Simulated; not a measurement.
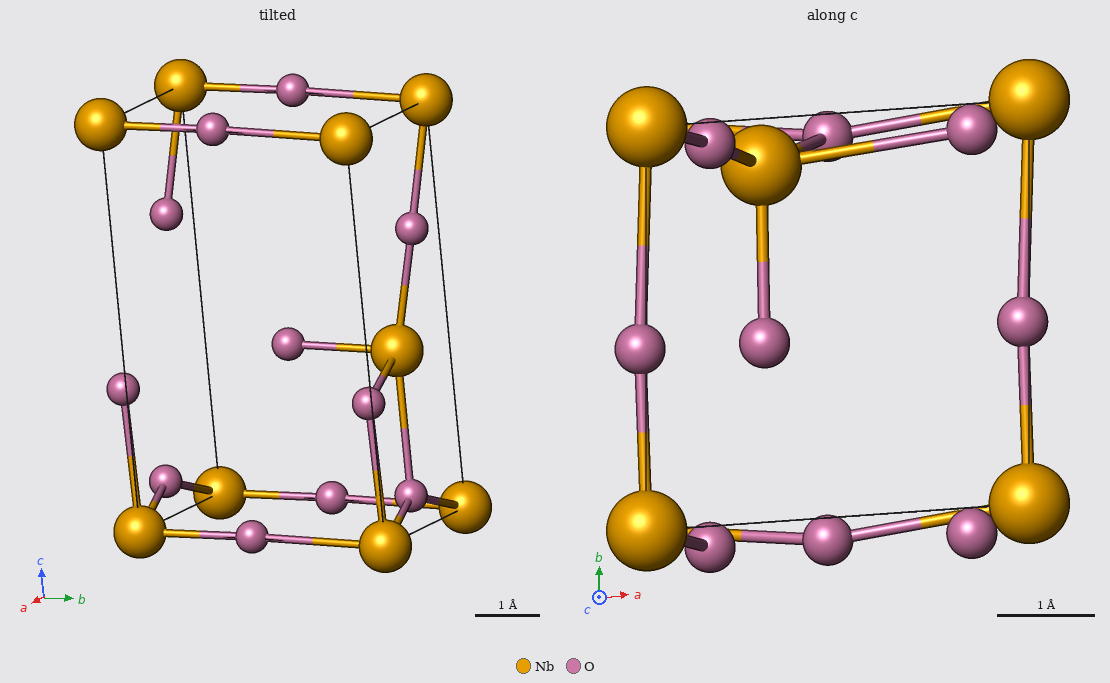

Ball-and-stick drawing of the structure, looking slightly off an axis and along the c axis. One unit cell is framed, with atoms on its boundary repeated.

Nb$_{2}$O$_{5}$, a = 4.15 Å, b = 4.19 Å, c = 7.12 Å, α = 88.50°, β = 73.40°, γ = 85.66°.

Theory: DFT PBEsol, scalar-relativistic, plane waves, PAW. Numerical settings: plane waves up to 420 eV, k-points about 0.20 Å⁻¹ apart, Gaussian smearing of 0.05 eV, no spin polarisation.

Classify it as metallic or gapped, with the value.

Answer. A semiconductor at this level, with a gap of 1.73 eV on the k-mesh (the true edges may lie between mesh points, so the gap can be somewhat smaller).

State the hydrostatic pressure.

Answer. The computed pressure is -25.2 GPa (stretched: it would shrink). The stress isn't hydrostatic: its largest component is 26.0 GPa in size.

The initial geometry was a structure listed in the Materials Project. The cell was then strained or its atoms displaced on purpose. The program was used for an electronic-structure calculation on it.

At this level of theory the run's own cell isn't at rest (stretched, at -25 GPa and force components up to 2.6 eV/Å), so its distances can differ from those at equilibrium, the more so the softer the solid.

The PBEsol single point behind this (7 atoms in its input) took 28 s on 2 threads of Intel Xeon 6975P-C (Granite Rapids), with a peak memory of 0.99 GiB. Launch command: `dft run input.yaml --threads 2 --pin off --max-ram 5120MiB --backend cpu --events-out ev --progress --plain --runs-dir out`. The host was shared, so the time is rough. The program was a development build.
